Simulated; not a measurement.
## Geometry relaxation of Ni (part 3 of 3)

Continued. System: Ni (slab, 10 atoms in the cell). Method: DFT PBE, scalar-relativistic, plane waves, PAW, spin-polarised; cutoff 420 eV, 8×8×1 k-mesh, Gaussian smearing of 0.1 eV, collinear spins. The structure derives from an entry of the Crystallography Open Database. The input holds or restrains some coordinates.

Geometry of the input (Å; fractional positions):
```
3.5185  0.0000  0.0000
0.0000  3.5185  0.0000
0.0000  0.0000  24.0370
Ni 0.0000  0.5000  0.3536
Ni 0.5000  0.0000  0.3536
Ni 0.5000  0.5000  0.4268
Ni 0.0000  0.0000  0.4268
Ni 0.0000  0.5000  0.5000
Ni 0.5000  0.0000  0.5000
Ni 0.5000  0.5000  0.5732
Ni 0.0000  0.0000  0.5732
Ni 0.0000  0.5000  0.6464
Ni 0.5000  0.0000  0.6464
```

### Output, continued
```
  k-point 0 ↑: bands = ["-100.1107", "-100.0860", "-100.0718", "-100.0446", "-100.0433", "-100.0276", "-99.7542", "-99.7325", "-99.7236", "-99.7017", "-60.5460", "-60.5460", "-60.5452", "-60.5024", "-60.5024", "-60.4852", "-60.4797", "-60.4393", "-60.4393", "-60.4392", "-60.4326", "-60.4326", "-60.4266", "-60.3931", "-60.3930", "-60.3930", "-60.3479", "-60.3479", "-60.2469", "-60.2469", "-60.2143", "-60.2143", "-60.1471", "-60.1471", "-60.1136", "-60.1136", "-60.0121", "-59.9985", "-59.9885", "-59.9730", "-5.0925", "-3.9002", "-2.2105", "-1.0307", "-0.9550", "-0.9406", "-0.8242", "-0.5070", "-0.5019", "-0.4877", "-0.4877", "-0.1780", "-0.1393", "-0.0062", "-0.0062", "0.0745", "0.3835", "0.8473", "0.8473", "0.8726", "1.0914", "1.2574", "1.2574", "1.6298", "1.6298", "1.8035", "1.8757", "1.8757", "2.0939", "2.2376", "2.2376", "2.2804", "2.3683", "2.3703", "2.4250", "2.5186", "2.5637", "2.7716", "2.7716", "2.7730", "2.7730", "2.7930", "2.8306", "2.9267", "2.9695", "3.0097", "3.0382", "3.0425", "3.0425", "3.0985", "3.1062", "3.1396", "3.3595", "3.3944", "4.1220", "5.4280", "6.7564", "6.7564", "8.2896", "8.5816", "8.5816", "8.5868", "9.3083", "10.5388", "10.9680", "10.9680", "11.6440", "12.8644", "12.8839", "13.2425", "13.5038", "13.5582", "13.6145"]
  k-point 1 ↑: bands = ["-100.1097", "-100.0869", "-100.0706", "-100.0454", "-100.0429", "-100.0285", "-99.7534", "-99.7333", "-99.7228", "-99.7025", "-60.5428", "-60.5416", "-60.5414", "-60.5019", "-60.4983", "-60.4867", "-60.4825", "-60.4482", "-60.4369", "-60.4359", "-60.4359", "-60.4291", "-60.4226", "-60.4056", "-60.3971", "-60.3834", "-60.3528", "-60.3514", "-60.2431", "-60.2430", "-60.2105", "-60.2104", "-60.1510", "-60.1509", "-60.1175", "-60.1174", "-60.0114", "-59.9989", "-59.9877", "-59.9735", "-4.8925", "-3.7118", "-2.0445", "-0.8961", "-0.8918", "-0.8334", "-0.7544", "-0.4597", "-0.4427", "-0.4306", "-0.4071", "-0.1181", "-0.0882", "-0.0070", "0.0329", "0.1613", "0.4126", "0.8031", "0.8488", "0.8777", "1.1426", "1.2393", "1.2879", "1.4591", "1.6151", "1.7613", "1.7644", "1.8100", "1.9772", "2.1345", "2.2242", "2.2735", "2.3339", "2.4221", "2.4380", "2.4631", "2.5256", "2.6552", "2.6911", "2.7113", "2.7615", "2.8151", "2.8331", "2.8333", "2.8725", "2.8894", "2.9695", "2.9699", "2.9957", "3.0231", "3.0387", "3.0871", "3.2140", "3.2575", "4.5504", "5.7390", "5.9065", "7.2570", "7.3562", "8.4791", "8.7925", "8.9629", "9.3690", "9.4940", "10.7365", "11.2723", "11.5391", "11.8116", "12.8971", "13.5340", "13.6896", "13.7270", "13.8771"]
  k-point 2 ↑: bands = ["-100.1068", "-100.0893", "-100.0674", "-100.0479", "-100.0415", "-100.0307", "-99.7511", "-99.7357", "-99.7204", "-99.7049", "-60.5360", "-60.5292", "-60.5292", "-60.5010", "-60.4903", "-60.4868", "-60.4865", "-60.4550", "-60.4490", "-60.4466", "-60.4260", "-60.4207", "-60.4177", "-60.4104", "-60.4091", "-60.3793", "-60.3655", "-60.3613", "-60.2324", "-60.2322", "-60.1996", "-60.1996", "-60.1622", "-60.1618", "-60.1288", "-60.1284", "-60.0093", "-59.9999", "-59.9857", "-59.9750", "-4.3068", "-3.1652", "-1.5788", "-0.9054", "-0.5560", "-0.5091", "-0.4755", "-0.3313", "-0.2787", "-0.2668", "-0.2494", "-0.0201", "0.0467", "0.0605", "0.1415", "0.3958", "0.4790", "0.7425", "0.8043", "0.8346", "1.2572", "1.2800", "1.2864", "1.3135", "1.3806", "1.4989", "1.5435", "1.6048", "1.8277", "2.0193", "2.1234", "2.1489", "2.1945", "2.2621", "2.3458", "2.3577", "2.4241", "2.4453", "2.4534", "2.4572", "2.5513", "2.6803", "2.7009", "2.7237", "2.7357", "2.7505", "2.7539", "2.7947", "2.8885", "2.9396", "2.9530", "3.0286", "3.0715", "3.7505", "4.0373", "5.4332", "5.4405", "6.9518", "7.1777", "8.4441", "9.0451", "9.2440", "9.4086", "9.9669", "10.0481", "11.3297", "11.4650", "12.1209", "12.3098", "13.2076", "13.3428", "14.0418", "14.2465"]
  k-point 14 ↓: bands = ["-99.2334", "-99.2334", "-99.1943", "-99.1943", "-99.1840", "-99.1840", "-98.8070", "-98.8070", "-98.7718", "-98.7718", "-59.7257", "-59.7257", "-59.7107", "-59.7107", "-59.6780", "-59.6780", "-59.6409", "-59.6409", "-59.5803", "-59.5803", "-59.5719", "-59.5719", "-59.5637", "-59.5637", "-59.5319", "-59.5319", "-59.5248", "-59.5248", "-59.3225", "-59.3225", "-59.2869", "-59.2869", "-59.2029", "-59.2029", "-59.1644", "-59.1644", "-59.1357", "-59.1357", "-59.1066", "-59.1066", "-0.7829", "-0.7829", "-0.7231", "-0.7231", "-0.5758", "-0.5758", "-0.0291", "-0.0291", "0.1409", "0.1409", "1.3563", "1.3563", "1.4188", "1.4188", "1.5097", "1.5097", "1.6555", "1.6555", "1.8160", "1.8160", "1.9282", "1.9282", "1.9490", "1.9490", "1.9981", "1.9981", "2.0146", "2.0146", "2.0193", "2.0193", "2.2553", "2.2553", "2.4211", "2.4211", "2.7307", "2.7307", "2.8905", "2.8905", "3.2438", "3.2438", "3.4773", "3.4773", "3.6699", "3.6699", "3.6967", "3.6967", "3.7170", "3.7170", "3.7603", "3.7603", "3.8271", "3.8271", "4.6052", "4.6052", "4.8128", "4.8128", "5.0658", "5.0658", "5.0843", "5.0843", "8.3163", "8.3163", "8.4384", "8.4384", "10.5001", "10.5001", "11.0703", "11.0703", "12.1565", "12.1565", "13.1691", "13.1691", "13.3344"]
--- Relaxed structure (4 steps of the walk, 4 accepted, 0 SCFs on fresh bases) ---
  F+E_penalty+E_count = -58393.76603527 eV   max|allowed force component| = 1.709e-2 eV/Å
  atoms:
    - { symbol: Ni, position: [0.0, 0.4999999999999999, 0.3536222178999999] }
    - { symbol: Ni, position: [0.4999999999999999, 0.0, 0.3536222178999999] }
    - { symbol: Ni, position: [0.4999999999999999, 0.4999999999999999, 0.4268111089999999] }
    - { symbol: Ni, position: [0.0, 0.0, 0.4268111089999999] }
    - { symbol: Ni, position: [1.3256768286756916e-35, 0.4999999999999999, 0.5003510240403222] }
    - { symbol: Ni, position: [0.4999999999999999, -2.9934638066870456e-36, 0.5003510240403222] }
    - { symbol: Ni, position: [0.4999999999999999, 0.4999999999999999, 0.5742246197297052] }
    - { symbol: Ni, position: [1.009224940540204e-34, -2.736881194685299e-35, 0.5742246197297052] }
    - { symbol: Ni, position: [-6.842202986713247e-36, 0.4999999999999999, 0.6445716647276901] }
    - { symbol: Ni, position: [0.4999999999999999, -1.026330448006987e-35, 0.6445716647276901] }
--- Löwdin populations: 10 sites ---
  site symbol       q [e]    m [muB]
     0     Ni     17.8100     0.7606
     1     Ni     17.8100     0.7606
     2     Ni     17.7714     0.6702
     3     Ni     17.7714     0.6702
     4     Ni     17.7848     0.6662
     5     Ni     17.7848     0.6662
     6     Ni     17.7713     0.6712
     7     Ni     17.7713     0.6712
     8     Ni     17.8083     0.7552
     9     Ni     17.8083     0.7552
  spilling = 0.011714 (of n_electrons = 180.000000)
```

### Trajectory as extended XYZ (Å, eV, eV/Å), 4 frames, from step=1 to step=4
```
10
Lattice="3.5185 0.0000 0.0000 0.0000 3.5185 0.0000 0.0000 0.0000 24.0370" Properties=species:S:1:pos:R:3:forces:R:3 step=1 energy=-58393.74203
Ni    0.0000    1.7592    8.5000    0.0000   0.0000   0.3365
Ni    1.7592    0.0000    8.5000    0.0000   0.0000   0.3365
Ni    1.7592    1.7592   10.2592    0.0000   0.0000  -0.3864
Ni    0.0000    0.0000   10.2592    0.0000   0.0000  -0.3864
Ni    0.0000    1.7592   12.0185    0.0000   0.0000   0.0000
Ni    1.7592    0.0000   12.0185    0.0000   0.0000   0.0000
Ni    1.7592    1.7592   13.7777    0.0000   0.0000   0.3865
Ni    0.0000    0.0000   13.7777    0.0000   0.0000   0.3865
Ni    0.0000    1.7592   15.5370    0.0000   0.0000  -0.3366
Ni    1.7592    0.0000   15.5370    0.0000   0.0000  -0.3366
10
Lattice="3.5185 0.0000 0.0000 0.0000 3.5185 0.0000 0.0000 0.0000 24.0370" Properties=species:S:1:pos:R:3:forces:R:3 step=2 energy=-58393.75626
Ni    0.0000    1.7592    8.5000    0.0000   0.0000   0.3388
Ni    1.7592    0.0000    8.5000    0.0000   0.0000   0.3388
Ni    1.7592    1.7592   10.2592    0.0000   0.0000  -0.3674
Ni    0.0000    0.0000   10.2592    0.0000   0.0000  -0.3674
Ni    0.0000    1.7592   12.0222    0.0000   0.0000  -0.0131
Ni    1.7592    0.0000   12.0222    0.0000   0.0000  -0.0131
Ni    1.7592    1.7592   13.7851    0.0000   0.0000   0.2600
Ni    0.0000    0.0000   13.7851    0.0000   0.0000   0.2600
Ni    0.0000    1.7592   15.5199    0.0000   0.0000  -0.2179
Ni    1.7592    0.0000   15.5199    0.0000   0.0000  -0.2179
10
Lattice="3.5185 0.0000 0.0000 0.0000 3.5185 0.0000 0.0000 0.0000 24.0370" Properties=species:S:1:pos:R:3:forces:R:3 step=3 energy=-58393.76604
Ni    0.0000    1.7592    8.5000    0.0000   0.0000   0.3419
Ni    1.7592    0.0000    8.5000    0.0000   0.0000   0.3419
Ni    1.7592    1.7592   10.2592    0.0000   0.0000  -0.3392
Ni    0.0000    0.0000   10.2592    0.0000   0.0000  -0.3392
Ni    0.0000    1.7592   12.0269    0.0000   0.0000   0.0001
Ni    1.7592    0.0000   12.0269    0.0000   0.0000   0.0001
Ni    1.7592    1.7592   13.8026    0.0000   0.0000  -0.0171
Ni    0.0000    0.0000   13.8026    0.0000   0.0000  -0.0171
Ni    0.0000    1.7592   15.4935    0.0000   0.0000   0.0143
Ni    1.7592    0.0000   15.4935    0.0000   0.0000   0.0143
10
Lattice="3.5185 0.0000 0.0000 0.0000 3.5185 0.0000 0.0000 0.0000 24.0370" Properties=species:S:1:pos:R:3:forces:R:3 step=4 energy=-58393.76604
Ni    0.0000    1.7592    8.5000    0.0000   0.0000   0.3419
Ni    1.7592    0.0000    8.5000    0.0000   0.0000   0.3419
Ni    1.7592    1.7592   10.2592    0.0000   0.0000  -0.3392
Ni    0.0000    0.0000   10.2592    0.0000   0.0000  -0.3392
Ni    0.0000    1.7592   12.0269    0.0000   0.0000   0.0001
Ni    1.7592    0.0000   12.0269    0.0000   0.0000   0.0001
Ni    1.7592    1.7592   13.8026    0.0000   0.0000  -0.0171
Ni    0.0000    0.0000   13.8026    0.0000   0.0000  -0.0171
Ni    0.0000    1.7592   15.4935    0.0000   0.0000   0.0143
Ni    1.7592    0.0000   15.4935    0.0000   0.0000   0.0143
```

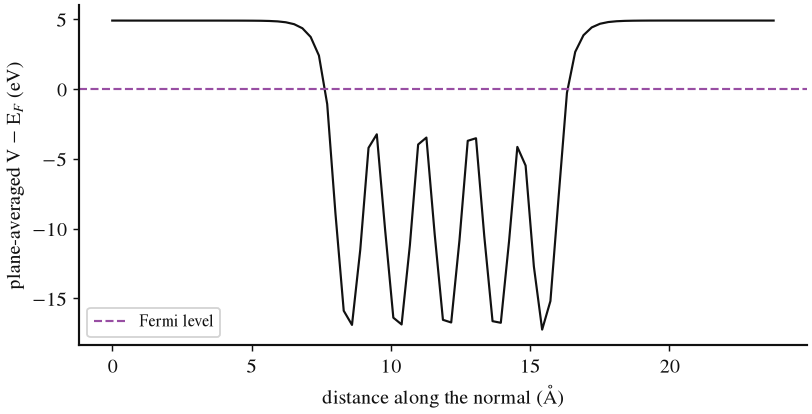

*Plane average of the electrostatic potential energy of an electron across the cell, from the Fermi level.*

The vacuum level lies 4.90 eV above the Fermi level.

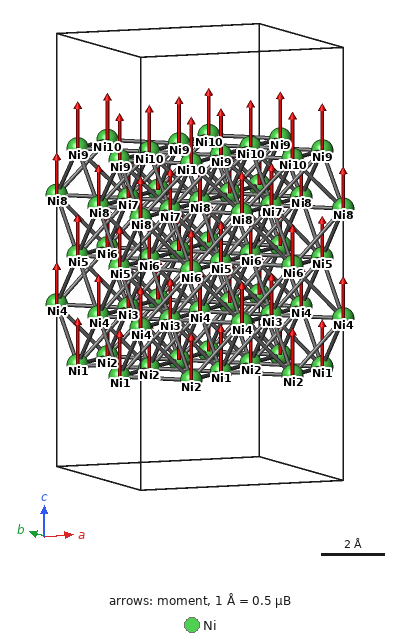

*Magnetic moments of the sites as red arrows (ball-and-stick view of the 2 × 2 repeat of the cell, with the vacuum cut short, seen slightly off an axis; atoms are numbered from 1 in the order of the input); small moments hardly show. The run is collinear, so the axis drawn is arbitrary.*

Site moments: Ni1, Ni2 (0.77 μB); Ni9, Ni10 (0.76 μB); Ni7, Ni8 (0.69 μB); Ni3, Ni4, Ni5, Ni6 (0.68 μB). They are counted near the atoms and needn't add up to the moment of the cell.

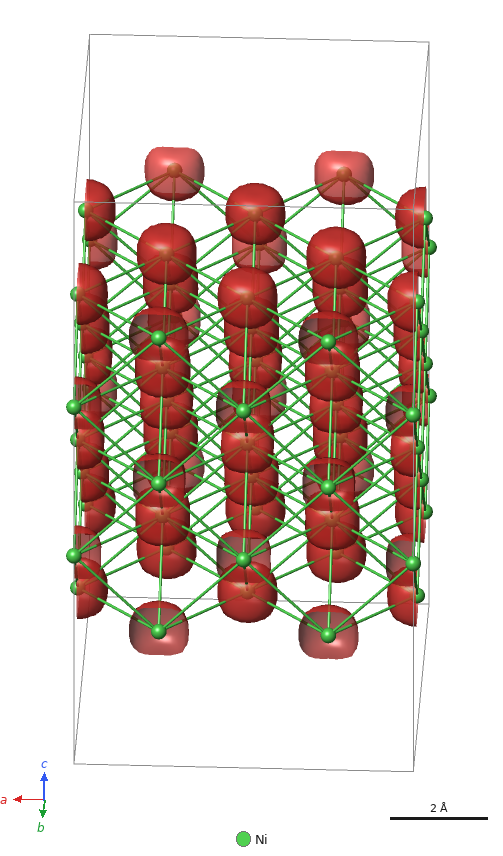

*Isosurfaces of the magnetisation density (up minus down) at +0.15 (red) and −0.15 e/Å³ (blue), seen at an oblique angle. Sticks mark near contacts.*

The cell of the calculation (10 atoms) carries 6.7 μB net. Only one sign reaches the isovalue. The fields are those of the smooth PAW valence density.

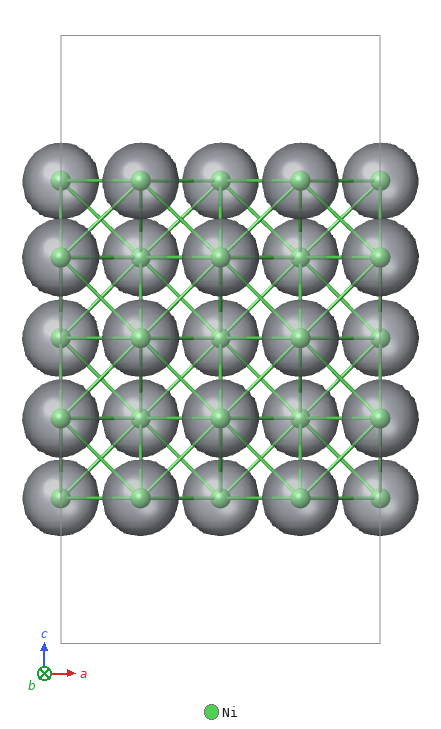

*Isosurface of the valence charge density (pseudo) at 0.8 e/Å³ (grey), seen along the b axis. Sticks mark near contacts.*

At this value the density breaks into separate islands; it holds about 85 % of the electrons treated as valence (semicore included). It is pinched off along the Ni–Ni (2.44 Å) and Ni–Ni (2.49 Å) contacts. On the grid the lowest density along these lines, outside the cores, is 0.35 e/Å³ (Ni–Ni, 2.44 Å) and 0.31 e/Å³ (Ni–Ni, 2.49 Å).

### Results in brief

```json
{"quantity": "outcome", "value": "converged under the restraints of the input"}
{"quantity": "electrons treated", "value": "180"}
{"quantity": "free energy", "value": "−58393.7660 eV"}
{"quantity": "work function, top face", "value": "4.90 eV"}
{"quantity": "work function, bottom face", "value": "4.90 eV"}
{"quantity": "Fermi energy", "value": "3.609 eV"}
{"quantity": "gap on the k-point mesh", "value": "none (metallic)"}
{"quantity": "net moment of the cell", "value": "6.72 μB"}
{"quantity": "integrated absolute moment", "value": "7.72 μB"}
{"quantity": "final volume", "value": "297.57 Å³"}
{"quantity": "work function (upper face)", "value": "4.90 eV"}
{"quantity": "largest force (length of the vector) at the end, held atoms and coordinates included", "value": "0.342 eV/Å"}
{"quantity": "wall time", "value": "2 min (CPU time 7.7 min)"}
{"quantity": "peak memory", "value": "1.4 GiB"}
```

### Remarks

Warnings of the run: the exchange-correlation potential is rough where the density is thin.

Hardware: 4 threads of Intel Xeon Platinum 8488C (Sapphire Rapids). The host was shared with other jobs. The program was a development build.
